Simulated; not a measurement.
A periodic structure is given below.

```
CELL_PARAMETERS angstrom
4.60010 0.00000 0.00000
-2.30005 3.98380 0.00000
0.00000 0.00000 7.77490
ATOMIC_POSITIONS crystal
Ca 0.00000 0.00000 0.00000
Mn 0.66667 0.33333 0.61795
Mn 0.33333 0.66667 0.38205
Bi 0.66667 0.33333 0.24942
Bi 0.33333 0.66667 0.75058
```

Q: What would you see if this were drawn?

A: Formula: CaMn2Bi2. Space group P-3m1 (No. 164), lattice primitive hexagonal. Its structure type: CaAl₂Si₂ type. In the cell are 1 Ca, 2 Mn, 2 Bi, which makes 1 formula unit. About every Ca there are six Bi in an octahedral arrangement at 3.29 Å. Mn is coordinated by four Bi in a tetrahedral arrangement at 2.85 to 2.87 Å. Each Bi has four Mn and three Ca (2.85 to 2.87 Å to Mn, 3.29 Å to Ca). With all bonds counted the structure is a three-dimensional framework. Leaving out the bonds to Ca, what remains is MnBi layers parallel to (001).

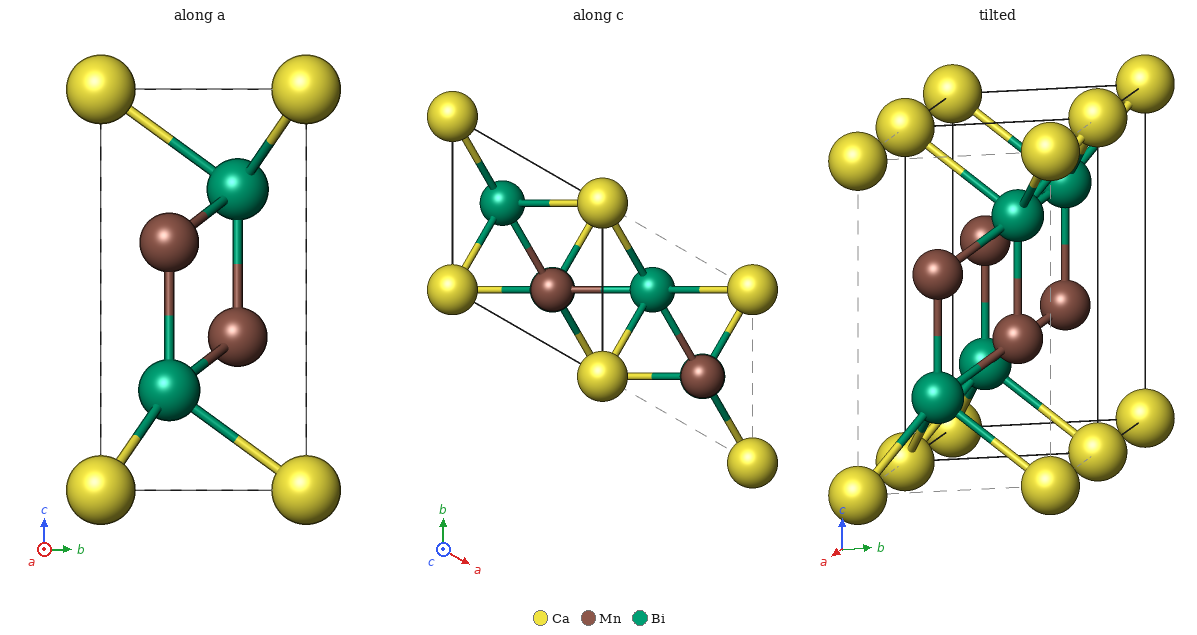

This ball-and-stick model is shown along the a axis, along the c axis and slightly off an axis. The solid frame is a single conventional unit cell within a 2×1×1 block.

Provenance: a structure listed in the Materials Project. Earlier steps of the study may have refined or changed the cell and positions. A calculation with the program used it as input.

Run time: a run of the calculation behind this (5 atoms in its input, 3 SCF iterations) took 2.7 min of wall time on 2 threads of Arm Neoverse V1, with a peak memory of 1.7 GiB. The command was `dft run input.yaml --threads 2 --pin off --max-ram 5120MiB --backend cpu --events-out ev --progress --plain --runs-dir out`. The host was shared with other jobs. The program was a development build.
